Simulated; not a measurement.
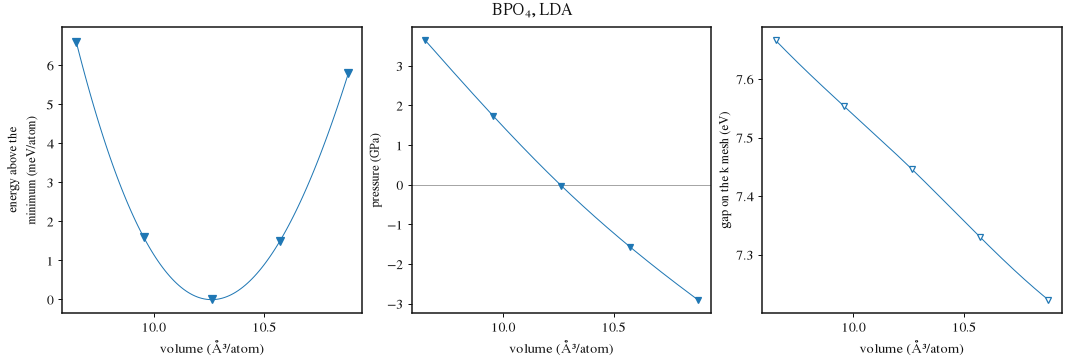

The picture above shows the energy above the minimum, pressure and gap on the k mesh against volume for BPO₄, space group I-4 (No. 82).

Cell as given: a = 4.501 Å, b = 4.501 Å, c = 4.501 Å, α = 122.75°, β = 122.75°, γ = 85.29°; 6 atoms.

Computed with an electronic-structure code: third-order Birch-Murnaghan fit to density functional energies at scaled volumes of the given relaxed cell, shape and atoms relaxed at each volume (as far as symmetry leaves them free); energies count from the fitted minimum; plane waves with PAW datasets, Γ-centred k mesh. Level: LDA, no spin polarisation.

wave cutoff 420 eV; k mesh 8×8×8; occupations Gaussian; smearing width 0.02 eV.

Question: How stiff is the solid, and where is its volume at rest?

Answer: A third-order Birch–Murnaghan fit gives V0 = 10.26 Å³/atom, B0 = 53.7 GPa.

Question: Read off the course of the pressure.

Answer: It falls from 3.64 GPa at volume 9.648 Å³/atom to −2.90 GPa at 10.880 Å³/atom, and changes sign near 10.26 Å³/atom.

Wall-clock times with 6 atoms in the input, where recorded: LDA cell relaxation, 31 s; LDA fixed-volume relaxation (4 runs), 46 to 53 s each. They ran on 2 threads of Arm Neoverse V1. The times give a sense of scale, and aren't a controlled comparison. The hosts were shared, so the times are rough. The program was a development build.
